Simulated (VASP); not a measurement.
**Run report: Ba4HfTi3O12, efg calculation (part 2 of 3)**

The same run, continued: Ba4HfTi3O12 (defect cell, 20 atoms in the cell); Kohn-Sham DFT of a periodic cell, PBE, VASP PAW PBE potentials, recommended, no spin polarisation (VASP 6.6.1); cutoff 520 eV, 3×3×3 k-mesh, fermi-dirac of 0.01 eV. The structure derives from an entry of the Crystallography Open Database. The run did not end well. It belongs to a series of runs on one base structure; here: Hf on a Ti site, charge +0, host positions. The run did not end well; see the last part.

Geometry of the input (Å; fractional positions):
```
-4.0060  4.0060  4.0060
4.0060  -4.0060  4.0060
4.0060  4.0060  -4.0060
Ba 0.5000  0.5000  0.5000
Ba 0.0000  0.0000  0.5000
Ba -0.0000  0.5000  0.0000
Ba 0.5000  -0.0000  -0.0000
Hf 0.0000  0.0000  0.0000
Ti 0.5000  0.5000  0.0000
Ti 0.5000  0.0000  0.5000
Ti 0.0000  0.5000  0.5000
O  0.0000  0.2500  0.2500
O  0.5000  0.7500  0.2500
O  0.5000  0.2500  0.7500
O  0.0000  0.7500  0.7500
O  0.2500  0.0000  0.2500
O  0.7500  0.5000  0.2500
O  0.7500  0.0000  0.7500
O  0.2500  0.5000  0.7500
O  0.2500  0.2500  0.0000
O  0.7500  0.7500  0.0000
O  0.7500  0.2500  0.5000
O  0.2500  0.7500  0.5000
```

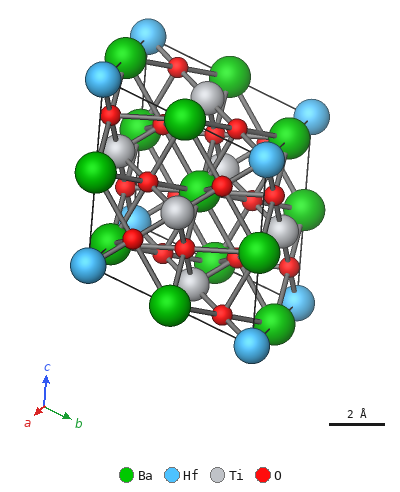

**Figure 1.** The structure as given in the input (ball-and-stick view of the cell of the calculation, seen slightly off an axis).

### Parts of OUTCAR, continued
```
----------------------------------------------------------------------------------------

 KPOINTS: regular mesh

Automatic generation of k-mesh.
 Grid dimensions read from file:
 generate k-points for:    3    3    3

 Generating k-lattice:

  Cartesian coordinates                     Fractional coordinates (reciprocal lattice)
     0.000000000  0.041604260  0.041604260     0.333333333  0.000000000  0.000000000
     0.041604260  0.000000000  0.041604260     0.000000000  0.333333333  0.000000000
     0.041604260  0.041604260  0.000000000     0.000000000  0.000000000  0.333333333

  Length of vectors
     0.058837309  0.058837309  0.058837309

  Shift w.r.t. Gamma in fractional coordinates (k-lattice)
     0.000000000  0.000000000  0.000000000

 Subroutine IBZKPT returns following result:
 ===========================================

 Found      4 irreducible k-points:

 Following reciprocal coordinates:
            Coordinates               Weight
  0.000000  0.000000  0.000000      1.000000
  0.333333  0.000000  0.000000     12.000000
  0.333333  0.333333  0.000000      8.000000
 -0.333333  0.333333  0.333333      6.000000
   k-points           NKPTS =      4   k-points in BZ     NKDIM =      4   number of bands    NBANDS=     95
   number of dos      NEDOS =    301   number of ions     NIONS =     20
   total plane-waves  NPLWV = 157464
   dimension x,y,z NGX =    54 NGY =   54 NGZ =   54
   dimension x,y,z NGXF=   108 NGYF=  108 NGZF=  108
   ions per type =               4   1   3  12
   NGX,Y,Z   is equivalent  to a cutoff of  12.94, 12.94, 12.94 a.u.
   NGXF,Y,Z  is equivalent  to a cutoff of  25.88, 25.88, 25.88 a.u.
 SYSTEM =  unknown system
   PREC   = accura    normal or accurate (medium, high low for compatibility)
   ISTART =      0    job   : 0-new  1-cont  2-samecut
   ICHARG =      2    charge: 1-file 2-atom 10-const
   ISPIN  =      1    spin polarized calculation?
   LNONCOLLINEAR =      F non collinear calculations
   LSORBIT =      F    spin-orbit coupling
   LASPH  =      T    aspherical Exc in radial PAW
   ENCUT  =  520.0 eV  38.22 Ry    6.18 a.u.  12.90 12.90 12.90*2*pi/ulx,y,z
   NELM   =     60;   NELMIN=  2; NELMDL= -5     # of ELM steps
   EDIFF  = 0.1E-07   stopping-criterion for ELM
   LREAL  =      T    real-space projection
   EDIFFG = 0.1E-06   stopping-criterion for IOM
   NSW    =      0    number of steps for IOM
   IBRION =     -1    ionic relax: 0-MD 1-quasi-New 2-CG
   NFREE  =      0    steps in history (QN), initial steepest desc. (CG)
   ISIF   =      2    stress and relaxation
   ISYM   =      2    0-nonsym 1-usesym 2-fastsym
   POTIM  = 0.5000    time-step for ionic-motion
   TEBEG  =    0.0;   TEEND  =   0.0 temperature during run
   PSTRESS=    0.0 pullay stress
   NELECT =     158.0000    total number of electrons
   NUPDOWN=      -1.0000    fix difference up-down
   EMIN   =  10.00;   EMAX   =-10.00  energy-range for DOS
   EFERMI =   0.00;   METHOD = LEGACY
   ISMEAR =    -1;   SIGMA  =   0.01  broadening in eV -4-tet -1-fermi 0-gaus
   EFERMI_NEDOS =   21; number of points for ismear=-14 and -15
   IALGO  =     68    algorithm
   IMIX   =      4    mixing-type and parameters
     AMIX     =   0.40;   BMIX     =  1.00
     AMIX_MAG =   1.60;   BMIX_MAG =  1.00
  volume/ion in A,a.u.               =      12.86        86.77
  Fermi-wavevector in a.u.,A,eV,Ry     =   1.391755  2.630036 26.354255  1.936983
  Thomas-Fermi vector in A             =   2.515564
   LORBIT       =      0    0 simple, 1 ext, 2 COOP (PROOUT), +10 PAW based schemes
   GGA     = PE    functional components
   LHFCALC =     F    Hartree Fock is set to
   AEXX    =    0.0000 exact exchange contribution
   IVDW    =     0    specifies the selected vdW correction
   LEPSILON=     F    determine dielectric tensor
   LRPA    =     F    only Hartree local field effects (RPA)
 non-spin polarized calculation
 RMM-DIIS sequential band-by-band and
  energy-cutoff  :      520.00
  volume of cell :      257.15
 maximum number of plane-waves:      6939
 NGX is ok and might be reduce to    54
   NGX = 25   NGY = 25   NGZ = 25

 number of electron     157.9999902 magnetization

 Free energy of the ion-electron system (eV)
  ---------------------------------------------------
  ext. energy  EPLUGINS =         0.00000000
  ---------------------------------------------------
  free energy    TOTEN  =      -162.67338057 eV

  energy without entropy =     -162.67338057  energy(sigma->0) =     -162.67338057

 E-fermi :   4.0537     XC(G=0): -11.3028     alpha+bet :-14.4484

 val. band max:        3.6428166622   @ k =  -0.3333   0.3333   0.3333
 cond. band min:       5.6478822768   @ k =   0.0000   0.0000   0.0000
 fundamental gap:      2.0050656146
 Fermi energy:         4.0537419044

 k-point     1 :       0.0000    0.0000    0.0000
  band No.  band energies     occupation
      1     -52.9323      2.00000
      2     -52.9307      2.00000
      3     -52.9307      2.00000
      4     -29.1966      2.00000
      5     -29.1966      2.00000
      6     -29.1966      2.00000
      7     -29.1500      2.00000
      8     -29.1500      2.00000
      9     -29.1500      2.00000
     10     -29.1459      2.00000
     11     -29.1459      2.00000
     12     -29.1459      2.00000
     13     -24.8126      2.00000
     14     -24.8126      2.00000
     15     -24.8126      2.00000
     16     -21.1840      2.00000
     17     -20.9892      2.00000
     18     -20.9892      2.00000
     19     -20.9892      2.00000
     20     -13.2504      2.00000
     21     -12.9568      2.00000
     22     -12.9568      2.00000
     23     -12.8853      2.00000
     24     -12.5862      2.00000
     25     -12.5862      2.00000
     26     -12.4551      2.00000
     27     -12.4551      2.00000
     28     -12.4551      2.00000
     29     -12.1990      2.00000
     30     -12.1990      2.00000
     31     -12.1990      2.00000
     32      -6.4303      2.00000
     33      -6.4303      2.00000
     34      -6.4303      2.00000
     35      -6.3809      2.00000
     36      -6.3809      2.00000
     37      -6.3809      2.00000
     38      -6.3432      2.00000
     39      -6.3432      2.00000
     40      -6.3432      2.00000
     41      -6.0312      2.00000
     42      -5.9757      2.00000
     43      -5.9757      2.00000
     44      -0.7020      2.00000
     45      -0.7020      2.00000
     46      -0.6917      2.00000
     47      -0.4512      2.00000
     48      -0.4512      2.00000
     49      -0.4512      2.00000
     50      -0.2711      2.00000
     51      -0.2711      2.00000
     52      -0.1444      2.00000
     53       0.8974      2.00000
     54       0.8974      2.00000
     55       0.8974      2.00000
     56       0.9979      2.00000
     57       0.9979      2.00000
     58       0.9979      2.00000
     59       1.5236      2.00000
     60       1.5236      2.00000
     61       1.5236      2.00000
     62       2.2450      2.00000
     63       2.2450      2.00000
     64       2.2450      2.00000
     65       2.5492      2.00000
     66       2.5492      2.00000
     67       2.5492      2.00000
     68       2.7862      2.00000
     69       2.7862      2.00000
     70       2.7862      2.00000
     71       2.8215      2.00000
     72       2.8215      2.00000
     73       2.8215      2.00000
     74       3.5363      2.00000
     75       3.5363      2.00000
     76       3.5363      2.00000
     77       3.5747      2.00000
     78       3.5747      2.00000
     79       3.5747      2.00000
     80       5.6479      0.00000
     81       5.6479      0.00000
     82       5.6480      0.00000
     83       7.1861      0.00000
     84       7.1861      0.00000
     85       7.1873      0.00000
     86       7.4375      0.00000
     87       7.4392      0.00000
     88       7.4765      0.00000
     89       8.6571      0.00000
     90       8.6574      0.00000
     91      10.2099      0.00000

 k-point     2 :       0.3333    0.0000    0.0000
  band No.  band energies     occupation
      1     -52.9319      2.00000
      2     -52.9311      2.00000
      3     -52.9308      2.00000
      4     -29.1968      2.00000
      5     -29.1844      2.00000
      6     -29.1841      2.00000
      7     -29.1594      2.00000
      8     -29.1591      2.00000
      9     -29.1497      2.00000
     10     -29.1494      2.00000
     11     -29.1490      2.00000
     12     -29.1462      2.00000
     13     -24.8163      2.00000
     14     -24.8138      2.00000
     15     -24.8137      2.00000
     16     -21.1249      2.00000
     17     -21.0269      2.00000
     18     -20.9916      2.00000
     19     -20.9880      2.00000
     20     -13.2584      2.00000
     21     -13.0819      2.00000
     22     -12.9650      2.00000
     23     -12.8576      2.00000
     24     -12.6336      2.00000
     25     -12.5777      2.00000
     26     -12.4324      2.00000
     27     -12.4042      2.00000
     28     -12.3774      2.00000
     29     -12.2834      2.00000
     30     -12.1810      2.00000
     31     -12.1223      2.00000
     32      -6.6148      2.00000
     33      -6.5594      2.00000
     34      -6.4698      2.00000
     35      -6.4690      2.00000
     36      -6.3917      2.00000
     37      -6.3594      2.00000
     38      -6.2805      2.00000
     39      -6.2142      2.00000
     40      -6.1890      2.00000
     41      -6.1755      2.00000
     42      -6.1325      2.00000
     43      -6.0939      2.00000
     44      -0.6011      2.00000
     45      -0.4435      2.00000
     46      -0.2068      2.00000
     47       0.0641      2.00000
     48       0.0937      2.00000
     49       0.0949      2.00000
     50       0.1723      2.00000
     51       0.2113      2.00000
     52       0.2317      2.00000
     53       0.7905      2.00000
     54       0.9793      2.00000
     55       1.0546      2.00000
     56       1.0570      2.00000
     57       1.1703      2.00000
     58       1.1881      2.00000
     59       1.2531      2.00000
     60       1.2667      2.00000
     61       1.4650      2.00000
     62       1.6205      2.00000
     63       1.6520      2.00000
     64       1.7041      2.00000
     65       2.0081      2.00000
     66       2.2355      2.00000
     67       2.4856      2.00000
     68       2.5429      2.00000
     69       2.5721      2.00000
     70       2.7187      2.00000
     71       2.7447      2.00000
     72       2.7809      2.00000
     73       2.8237      2.00000
     74       2.8355      2.00000
     75       3.1718      2.00000
     76       3.1829      2.00000
     77       3.3346      2.00000
     78       3.3970      2.00000
     79       3.4083      2.00000
     80       6.0911      0.00000
     81       6.2044      0.00000
     82       6.3606      0.00000
     83       6.9459      0.00000
     84       7.0140      0.00000
     85       7.0165      0.00000
     86       7.1261      0.00000
     87       7.3881      0.00000
     88       7.4039      0.00000
     89       9.4391      0.00000
     90       9.7114      0.00000
     91      10.0265      0.00000

 k-point     3 :       0.3333    0.3333    0.0000
  band No.  band energies     occupation
      1     -52.9315      2.00000
      2     -52.9315      2.00000
      3     -52.9308      2.00000
      4     -29.1846      2.00000
      5     -29.1843      2.00000
      6     -29.1843      2.00000
      7     -29.1591      2.00000
      8     -29.1591      2.00000
      9     -29.1589      2.00000
     10     -29.1498      2.00000
     11     -29.1492      2.00000
     12     -29.1492      2.00000
     13     -24.8163      2.00000
     14     -24.8163      2.00000
     15     -24.8143      2.00000
     16     -21.0537      2.00000
     17     -21.0465      2.00000
     18     -21.0465      2.00000
     19     -20.9744      2.00000
     20     -13.2284      2.00000
     21     -13.1314      2.00000
     22     -13.1314      2.00000
     23     -12.6528      2.00000
     24     -12.6158      2.00000
     25     -12.6158      2.00000
     26     -12.4453      2.00000
     27     -12.3843      2.00000
     28     -12.3843      2.00000
     29     -12.2259      2.00000
     30     -12.1742      2.00000
     31     -12.1742      2.00000
     32      -6.7695      2.00000
     33      -6.7695      2.00000
     34      -6.4379      2.00000
     35      -6.4379      2.00000
     36      -6.4035      2.00000
     37      -6.3864      2.00000
     38      -6.3391      2.00000
     39      -6.3391      2.00000
     40      -6.3267      2.00000
     41      -5.9922      2.00000
     42      -5.9585      2.00000
     43      -5.9585      2.00000
     44      -0.2536      2.00000
     45      -0.0749      2.00000
     46      -0.0384      2.00000
     47      -0.0384      2.00000
     48       0.1962      2.00000
     49       0.1962      2.00000
     50       0.5703      2.00000
     51       0.5703      2.00000
     52       0.6023      2.00000
     53       0.7364      2.00000
     54       0.9274      2.00000
     55       1.0859      2.00000
     56       1.0859      2.00000
     57       1.1777      2.00000
     58       1.1777      2.00000
     59       1.2230      2.00000
     60       1.2230      2.00000
     61       1.2277      2.00000
     62       1.3466      2.00000
     63       1.3632      2.00000
     64       1.3632      2.00000
     65       1.8972      2.00000
     66       1.8972      2.00000
     67       2.0061      2.00000
     68       2.7291      2.00000
     69       2.7291      2.00000
     70       2.7629      2.00000
     71       2.8177      2.00000
     72       2.8177      2.00000
     73       2.8379      2.00000
     74       2.8788      2.00000
     75       2.9491      2.00000
     76       2.9491      2.00000
     77       3.1271      2.00000
     78       3.1271      2.00000
     79       3.3648      2.00000
     80       6.4469      0.00000
     81       6.4805      0.00000
     82       6.4805      0.00000
     83       6.8917      0.00000
     84       6.9116      0.00000
     85       6.9116      0.00000
     86       7.1933      0.00000
     87       7.1933      0.00000
     88       7.2113      0.00000
     89       9.8524      0.00000
     90       9.8588      0.00000
     91       9.8970      0.00000
```

Run time: the VASP run behind this (20 atoms in its input) lasted 25 min of wall time on one MPI rank of Intel Xeon Platinum 8259CL (Skylake/Cascade Lake). Launch command: `mpirun -np 1 vasp_std > vasp.out`. The machine was shared with other jobs.
